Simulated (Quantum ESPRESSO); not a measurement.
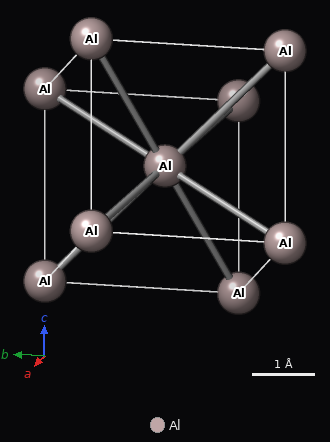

The structure (ball-and-stick view of the cell 2 times as large as that of the calculation, set on its symmetry axes, seen at an oblique angle). An atom can appear more than once, as a periodic image.

## Run report: Al, single-point calculation (part 1 of 2)

The run: single-point calculation of Al (1 atom in the cell). Method and program: Kohn-Sham DFT of a periodic cell, LDA, GBRV 1.5 LDA, no spin polarisation (Quantum ESPRESSO 7.5).

The structure derives from a Materials Project entry. The volume is scaled by 1.04.

Log:
```
This program is part of the open-source Quantum ESPRESSO suite
     for quantum simulation of materials; please cite
         "P. Giannozzi et al., J. Phys.:Condens. Matter 21 395502 (2009);
         "P. Giannozzi et al., J. Phys.:Condens. Matter 29 465901 (2017);
         "P. Giannozzi et al., J. Chem. Phys. 152 154105 (2020);
          URL
     in publications or presentations arising from this work. More details at

     Message from routine setup:
     using ibrav=0 with symmetry is DISCOURAGED, use correct ibrav instead

     K-points division:     npool     =       2
     Subspace diagonalization in iterative solution of the eigenvalue problem:
     a serial algorithm will be used

     G-vector sticks info
     --------------------
     sticks:   dense  smooth     PW     G-vecs:    dense   smooth      PW
     Sum         749     375    151                13067     4585    1157

     Using Slab Decomposition

     bravais-lattice index     =            0
     lattice parameter (alat)  =       5.2768  a.u.
     unit-cell volume          =     113.1044 (a.u.)^3
     number of atoms/cell      =            1
     number of atomic types    =            1
     number of electrons       =         3.00
     number of Kohn-Sham states=            6
     kinetic-energy cutoff     =      45.0000  Ry
     charge density cutoff     =     360.0000  Ry
     scf convergence threshold =      2.0E-10
     mixing beta               =       0.5000
     number of iterations used =            8  plain     mixing
     Exchange-correlation= SLA  PZ   NOGX NOGC
                           (   1   1   0   0   0   0   0)

     celldm(1)=   5.276758  celldm(2)=   0.000000  celldm(3)=   0.000000
     celldm(4)=   0.000000  celldm(5)=   0.000000  celldm(6)=   0.000000

     crystal axes: (cart. coord. in units of alat)
               a(1) = (  -0.577350   0.577350   0.577350 )
               a(2) = (   0.577350  -0.577350   0.577350 )
               a(3) = (   0.577350   0.577350  -0.577350 )

     reciprocal axes: (cart. coord. in units 2 pi/alat)
               b(1) = ( -0.000000  0.866025  0.866025 )
               b(2) = (  0.866025 -0.000000  0.866025 )
               b(3) = (  0.866025  0.866025  0.000000 )

     PseudoPot. # 1 for Al read from file:
     al_lda_v1.uspp.F.UPF
     Pseudo is Ultrasoft + core correction, Zval =  3.0
     Generated by new atomic code, or converted to UPF format
     Using radial grid of  893 points,  3 beta functions with:
                l(1) =   0
                l(2) =   1
                l(3) =   2
     Q(r) pseudized with  8 coefficients,  rinner =    0.900   0.900   0.900
                                                       0.900   0.900

     atomic species   valence    mass     pseudopotential
     Al                3.00    26.98150     Al( 1.00)

     48 Sym. Ops., with inversion, found

   Cartesian axes

     site n.     atom                  positions (alat units)
         1        Al     tau(   1) = (   0.0000000   0.0000000   0.0000000  )

     number of k points=    72  Fermi-Dirac smearing, width (Ry)=  0.0037
                       cart. coord. in units 2pi/alat
        k(    1) = (   0.0000000   0.0000000   0.0000000), wk =   0.0011574
        k(    2) = (   0.0721688   0.0721688   0.0000000), wk =   0.0138889
        k(    3) = (   0.1443376   0.1443376   0.0000000), wk =   0.0138889
        k(    4) = (   0.2165064   0.2165064   0.0000000), wk =   0.0138889
        k(    5) = (   0.2886751   0.2886751   0.0000000), wk =   0.0138889
        k(    6) = (   0.3608439   0.3608439   0.0000000), wk =   0.0138889
        k(    7) = (  -0.4330127  -0.4330127   0.0000000), wk =   0.0069444
        k(    8) = (   0.1443376   0.0721688   0.0721688), wk =   0.0277778
        k(    9) = (   0.2165064   0.1443376   0.0721688), wk =   0.0555556
        k(   10) = (   0.2886751   0.2165064   0.0721688), wk =   0.0555556
        k(   11) = (   0.3608439   0.2886751   0.0721688), wk =   0.0555556
        k(   12) = (   0.4330127   0.3608439   0.0721688), wk =   0.0555556
        k(   13) = (   0.2886751   0.1443376   0.1443376), wk =   0.0277778
        k(   14) = (   0.3608439   0.2165064   0.1443376), wk =   0.0555556
        k(   15) = (   0.4330127   0.2886751   0.1443376), wk =   0.0555556
        k(   16) = (   0.5051815   0.3608439   0.1443376), wk =   0.0277778
        k(   17) = (   0.4330127   0.2165064   0.2165064), wk =   0.0277778
        k(   18) = (   0.5051815   0.2886751   0.2165064), wk =   0.0555556
        k(   19) = (   0.5773503   0.2886751   0.2886751), wk =   0.0092593
        k(   20) = (   0.1443376   0.1443376   0.1443376), wk =   0.0092593
        k(   21) = (   0.2165064   0.2165064   0.1443376), wk =   0.0277778
        k(   22) = (   0.2886751   0.2886751   0.1443376), wk =   0.0277778
        k(   23) = (   0.3608439   0.3608439   0.1443376), wk =   0.0277778
        k(   24) = (   0.4330127   0.4330127   0.1443376), wk =   0.0138889
        k(   25) = (  -0.0000000  -0.0000000   0.1443376), wk =   0.0069444
        k(   26) = (   0.2886751   0.2165064   0.2165064), wk =   0.0277778
        k(   27) = (   0.3608439   0.2886751   0.2165064), wk =   0.0555556
        k(   28) = (   0.4330127   0.3608439   0.2165064), wk =   0.0555556
        k(   29) = (   0.0000000  -0.0721688   0.2165064), wk =   0.0277778
        k(   30) = (   0.4330127   0.2886751   0.2886751), wk =   0.0277778
        k(   31) = (   0.5051815   0.3608439   0.2886751), wk =   0.0277778
        k(   32) = (   0.0000000  -0.1443376   0.2886751), wk =   0.0277778
        k(   33) = (   0.0721688  -0.0721688   0.2886751), wk =   0.0277778
        k(   34) = (  -0.0000000  -0.2165064   0.3608439), wk =   0.0277778
        k(   35) = (   0.0721688  -0.1443376   0.3608439), wk =   0.0555556
        k(   36) = (   0.0000000  -0.2886751   0.4330127), wk =   0.0277778
        k(   37) = (   0.0721688  -0.2165064   0.4330127), wk =   0.0555556
        k(   38) = (   0.1443376  -0.1443376   0.4330127), wk =   0.0277778
        k(   39) = (  -0.8660254  -0.3608439  -0.3608439), wk =   0.0138889
        k(   40) = (  -0.7938566  -0.2886751  -0.3608439), wk =   0.0555556
        k(   41) = (  -0.7216878  -0.2165064  -0.3608439), wk =   0.0555556
        k(   42) = (  -0.7216878  -0.2886751  -0.2886751), wk =   0.0277778
        k(   43) = (  -0.6495191  -0.2165064  -0.2886751), wk =   0.0277778
        k(   44) = (   0.2886751   0.2886751   0.2886751), wk =   0.0092593
        k(   45) = (   0.3608439   0.3608439   0.2886751), wk =   0.0277778
        k(   46) = (   0.4330127   0.4330127   0.2886751), wk =   0.0138889
        k(   47) = (   0.0000000   0.0000000   0.2886751), wk =   0.0069444
        k(   48) = (   0.4330127   0.3608439   0.3608439), wk =   0.0277778
        k(   49) = (   0.0000000  -0.0721688   0.3608439), wk =   0.0277778
        k(   50) = (  -0.0000000  -0.1443376   0.4330127), wk =   0.0277778
        k(   51) = (   0.0721688  -0.0721688   0.4330127), wk =   0.0277778
        k(   52) = (   0.0000000  -0.2165064   0.5051815), wk =   0.0277778
        k(   53) = (   0.0721688  -0.1443376   0.5051815), wk =   0.0555556
        k(   54) = (  -0.8660254  -0.2886751  -0.2886751), wk =   0.0138889
        k(   55) = (  -0.7938566  -0.2165064  -0.2886751), wk =   0.0555556
        k(   56) = (  -0.7216878  -0.1443376  -0.2886751), wk =   0.0277778
        k(   57) = (  -0.7216878  -0.2165064  -0.2165064), wk =   0.0277778
        k(   58) = (   0.4330127   0.4330127   0.4330127), wk =   0.0023148
        k(   59) = (   0.0000000   0.0000000   0.4330127), wk =   0.0069444
        k(   60) = (  -0.0000000  -0.0721688   0.5051815), wk =   0.0277778
        k(   61) = (   0.0000000  -0.1443376   0.5773503), wk =   0.0277778
        k(   62) = (   0.0721688  -0.0721688   0.5773503), wk =   0.0277778
        k(   63) = (  -0.8660254  -0.2165064  -0.2165064), wk =   0.0138889
        k(   64) = (  -0.7938566  -0.1443376  -0.2165064), wk =   0.0555556
        k(   65) = (  -0.7216878  -0.1443376  -0.1443376), wk =   0.0092593
        k(   66) = (  -0.0000000  -0.0000000   0.5773503), wk =   0.0069444
        k(   67) = (   0.0000000  -0.0721688   0.6495191), wk =   0.0277778
        k(   68) = (  -0.8660254  -0.1443376  -0.1443376), wk =   0.0138889
        k(   69) = (  -0.7938566  -0.0721688  -0.1443376), wk =   0.0277778
        k(   70) = (   0.0000000   0.0000000   0.7216878), wk =   0.0069444
        k(   71) = (  -0.8660254  -0.0721688  -0.0721688), wk =   0.0138889
        k(   72) = (  -0.8660254  -0.8660254  -0.8660254), wk =   0.0011574

     Dense  grid:    13067 G-vectors     FFT dimensions: (  32,  32,  32)

     Smooth grid:     4585 G-vectors     FFT dimensions: (  24,  24,  24)

     Initial potential from superposition of free atoms

     starting charge       2.9978, renormalised to       3.0000
     Starting wfcs are    4 randomized atomic wfcs +    2 random wfcs

     Self-consistent Calculation

     iteration #  1     ecut=    45.00 Ry     beta= 0.50
     Davidson diagonalization with overlap
     ethr =  1.00E-02,  avg # of iterations =  5.4

     Threshold (ethr) on eigenvalues was too large:
     Diagonalizing with lowered threshold

     Davidson diagonalization with overlap
     ethr =  1.83E-04,  avg # of iterations =  1.9

     total energy              =      -6.63665119 Ry
     estimated scf accuracy    <       0.00548066 Ry

     iteration #  2     ecut=    45.00 Ry     beta= 0.50
     Davidson diagonalization with overlap
     ethr =  1.83E-04,  avg # of iterations =  1.0

     total energy              =      -6.63625870 Ry
     estimated scf accuracy    <       0.00104454 Ry

     iteration #  3     ecut=    45.00 Ry     beta= 0.50
     Davidson diagonalization with overlap
     ethr =  3.48E-05,  avg # of iterations =  1.4

     total energy              =      -6.63631903 Ry
     estimated scf accuracy    <       0.00000238 Ry

     iteration #  4     ecut=    45.00 Ry     beta= 0.50
     Davidson diagonalization with overlap
     ethr =  7.93E-08,  avg # of iterations =  2.9

     total energy              =      -6.63632033 Ry
     estimated scf accuracy    <       0.00000003 Ry

     iteration #  5     ecut=    45.00 Ry     beta= 0.50
     Davidson diagonalization with overlap
     ethr =  9.80E-10,  avg # of iterations =  2.0

     total energy              =      -6.63632033 Ry
     estimated scf accuracy    <       0.00000002 Ry

     iteration #  6     ecut=    45.00 Ry     beta= 0.50
     Davidson diagonalization with overlap
     ethr =  5.69E-10,  avg # of iterations =  1.0

     End of self-consistent calculation

          k = 0.0000 0.0000 0.0000 (   603 PWs)   bands (ev):

    -3.4961  20.6295  20.6295  21.4868  21.4868  21.4868

          k = 0.0722 0.0722 0.0000 (   583 PWs)   bands (ev):

    -3.2986  18.3764  19.2742  19.9191  20.9227  22.1717

          k = 0.1443 0.1443 0.0000 (   581 PWs)   bands (ev):

    -2.7075  15.0592  17.8819  18.6240  19.7993  21.0524

          k = 0.2165 0.2165 0.0000 (   587 PWs)   bands (ev):

    -1.7270  11.7620  16.7920  17.4359  18.7407  20.0583

          k = 0.2887 0.2887 0.0000 (   577 PWs)   bands (ev):

    -0.3639   8.6974  16.0138  16.5402  17.9391  19.2909

          k = 0.3608 0.3608 0.0000 (   574 PWs)   bands (ev):

     1.3701   5.9309  15.5474  15.9910  17.4473  18.8055

          k =-0.4330-0.4330 0.0000 (   566 PWs)   bands (ev):

     3.2851   3.6701  15.3920  15.8063  17.2820  18.6396

          k = 0.1443 0.0722 0.0722 (   584 PWs)   bands (ev):

    -2.9043  16.7996  16.8534  18.7006  21.1345  21.6547

          k = 0.2165 0.1443 0.0722 (   585 PWs)   bands (ev):

    -2.1185  13.5081  15.5027  17.4853  20.2725  21.4974

          k = 0.2887 0.2165 0.0722 (   580 PWs)   bands (ev):

    -0.9466  10.3264  14.4798  16.5127  19.3285  21.1164

          k = 0.3608 0.2887 0.0722 (   573 PWs)   bands (ev):

     0.6023   7.4112  13.7882  15.8496  18.6641  20.6463

          k = 0.4330 0.3608 0.0722 (   575 PWs)   bands (ev):

     2.5098   4.8150  13.4398  15.5150  18.3246  20.3735

          k = 0.2887 0.1443 0.1443 (   580 PWs)   bands (ev):

    -1.1414  12.0933  12.4803  16.4355  20.9933  21.0299

          k = 0.3608 0.2165 0.1443 (   576 PWs)   bands (ev):

     0.2167   9.2252  11.4242  15.6279  20.2728  21.9779

          k = 0.4330 0.2887 0.1443 (   573 PWs)   bands (ev):
```

Run time: the LDA single point behind this took 2 s on 2 MPI ranks of Arm Neoverse V2. The command was `OMP_NUM_THREADS=1 mpirun -n 2 pw.x -nk 2 -in pw.in > pw.out`. The host was shared with other jobs, which can slow a run.
